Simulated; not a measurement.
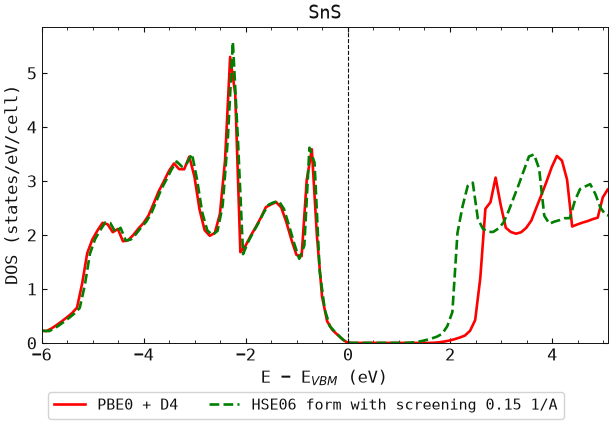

Total densities of states of SnS, space group Cmcm (No. 63), 4 atoms in the cell, SnS type, by two methods on the same cell. Each is counted from its own valence-band top.

Q: How do the methods compare?

A: PBE0 + D4 gives a gap of 1.59 eV and HSE06 form with screening 0.15 1/A gives a gap of 1.09 eV.

Settings. PBE0 + D4: DFT PBE0 + D4, scalar-relativistic, plane waves, PAW, no spin polarisation, 4×4×4 k mesh, 420 eV cutoff, Gaussian smearing of 0.05 eV. HSE06 form with screening 0.15 1/A: DFT HSE06 form with screening 0.15 1/A, scalar-relativistic, plane waves, PAW, no spin polarisation, 4×4×4 k mesh, 420 eV cutoff, Gaussian smearing of 0.05 eV.

Cost: two timed runs behind this (inputs of 4 atoms) took 25 s of wall time each, on 4 threads of Arm Neoverse V2. The hosts were shared, so the times are rough. The program was a development build.
